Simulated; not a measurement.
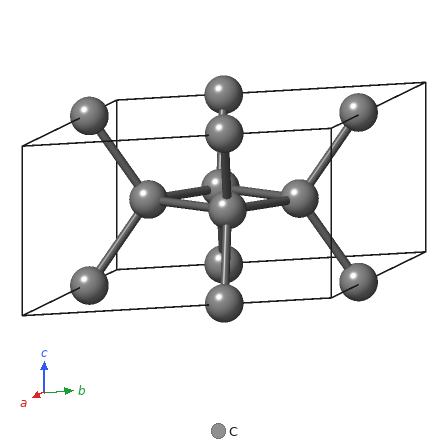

System: C, space group Cmmm (No. 65). The picture shows the cell.

Structure:
```yaml
crystal:
  lattice:
    - [2.12060, -4.36946, 0.00000]
    - [2.12060, 4.36946, 0.00000]
    - [0.00000, 0.00000, 2.50471]
  atoms:
    - { symbol: C, position: [0.64817, 0.98134, 0.00000] }
    - { symbol: C, position: [0.35183, 0.01866, 0.00000] }
    - { symbol: C, position: [0.01866, 0.35183, 0.00000] }
    - { symbol: C, position: [0.98134, 0.64817, 0.00000] }
    - { symbol: C, position: [0.40474, 0.22633, 0.50000] }
    - { symbol: C, position: [0.59526, 0.77367, 0.50000] }
    - { symbol: C, position: [0.77367, 0.59526, 0.50000] }
    - { symbol: C, position: [0.22633, 0.40474, 0.50000] }
```

Method: one atom of a crystal moved along a line, all else fixed, by plane-wave density functional theory with PAW datasets, free energies less that of the undisturbed cell; scalar-relativistic. Level: r2SCAN, no spin polarisation.

```
       setting                                                value
   wave cutoff                                               500 eV
        k mesh                                               6×6×10
   occupations                                             Gaussian
smearing width                                              0.05 eV
       k shift                               (0, 0, 0) (mesh steps)
         start                                              relaxed
    moved atom                                                    5
     direction  (-0.3619, -0.4429, -0.8203) (Cartesian unit vector)
```

Describe the result: the energy change and force along the direction (sum over moved atoms) against displacement. The displacement takes the values −0.450, −0.300, −0.150, 0.000, 0.075, 0.150, 0.225, 0.300, 0.375, 0.450 Å.

The energy rises on both sides of the starting structure, which is therefore the lowest of these points. The energy change is 2.85 eV/cell at displacement −0.450 Å and 7.33 eV/cell at 0.450 Å; the lowest computed point is at displacement 0.000 Å (0.00 eV/cell). The force along the direction (sum over moved atoms) falls from 9.4 eV/Å at displacement −0.450 Å to −43.0 eV/Å at 0.450 Å, and changes sign near 0.00 Å. The harmonic force constant k (E = k x²/2 near the start) is 44.2 eV/Å².

```tsv
displacement (Å)	energy change (eV/cell)	force along the direction (sum over moved atoms) (eV/Å)
-0.450	2.85	9.4
-0.300	1.49	8.4
-0.150	0.43	5.4
0.000	0.00	0.0
0.075	0.13	-3.7
0.150	0.57	-8.2
0.225	1.39	-13.8
0.300	2.69	-21.0
0.375	4.60	-30.4
0.450	7.33	-43.0
```

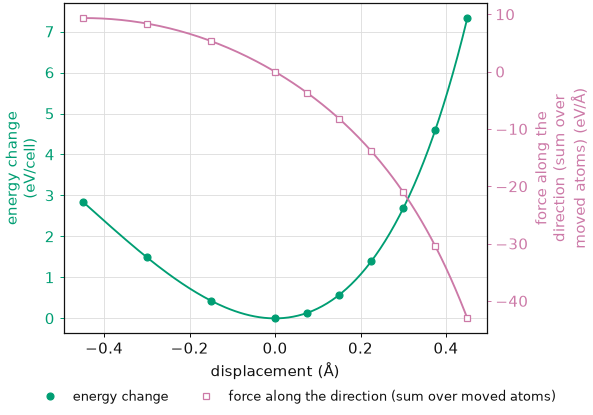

Note: gap closes along the scan on a mesh chosen for the insulator.

Time and hardware: 10 of the runs behind this (r2SCAN single point; inputs of 8 atoms) took 2.9 to 16 s of wall time each (median 12 s), on 2 threads of Intel Xeon 6975P-C (Granite Rapids). Launch command: `dft run input.yaml --threads 2 --pin off --max-ram 5120MiB --backend cpu --events-out ev --progress --plain --runs-dir out`. The hosts were shared with other jobs. The program was a development build.
